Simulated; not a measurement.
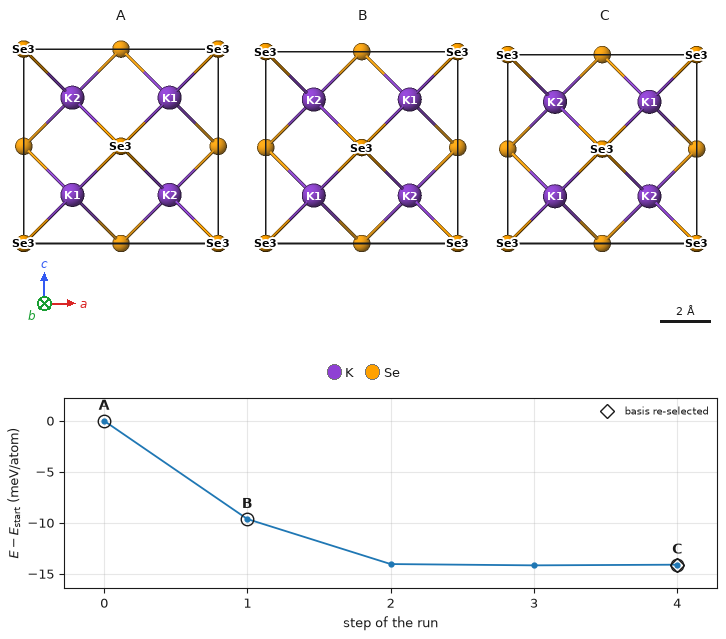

Frames of a relaxation of a crystal of K2Se (a generated structure, set up in Fm-3m), marked on the history of the run. A ball-and-stick model of the conventional cell (4 times the calculation's cell), seen along the b axis. Lengths and directions refer to the drawn axes.

Case: Na → K, Te → Se on all its sites, cell and atoms relaxed.

All numbers below come from DFT PBEsol, scalar-relativistic, plane waves, PAW. (plane-wave cutoff 420 eV; k-point mesh 6 × 6 × 6; occupations gaussian; smearing width 0.02 eV; no spin polarisation; cell and atoms relaxed; force threshold 0.01 eV/Å; at most 60 steps)

Describe the path.

Over 3 accepted moves (4 points after the start) the energy falls by 14.1 meV per atom. All forces vanish by symmetry, so only the cell relaxes. Pressure: −1.25 GPa at the start and −0.01 GPa at the end. At 1 point the geometry stayed and the basis and grid were re-selected for the new cell (energy shift of 0.1 meV per atom at most each time). The atoms keep their places relative to the cell (all moves are under 0.005 Å). The volume changes by −8.3 %, with a = b = c 7.835 → 7.613 Å (−2.8 %). Some distances before and after: K1–Se3 3.393 → 3.296 Å. The space group stays Fm-3m (No. 225). From step 0 to 1: volume −3.8 %, energy −9.6 meV per atom. From step 1 to 4: volume −4.7 %, energy −4.5 meV per atom.

| step | E − E(0), meV/atom | pressure, GPa | volume, Å³/atom | note |
| --- | --- | --- | --- | --- |
| 0 | 0.00 | -1.25 | 40.084 |  |
| 1 | -9.62 | -0.76 | 38.566 |  |
| 2 | -14.03 | 0.14 | 36.443 |  |
| 3 | -14.16 | -0.01 | 36.768 |  |
| 4 | -14.09 | -0.01 | 36.768 | same geometry, new basis |

The PBEsol cell relaxation behind this (3 atoms in its input) took 12 s of wall time on one thread of Arm Neoverse V1, with a peak memory of 0.38 GiB. Command: `dft run input.yaml --threads 1 --pin off --max-ram 2560MiB --backend cpu --events-out ev --progress --plain --runs-dir out`. The host was shared, and the program was a development build.
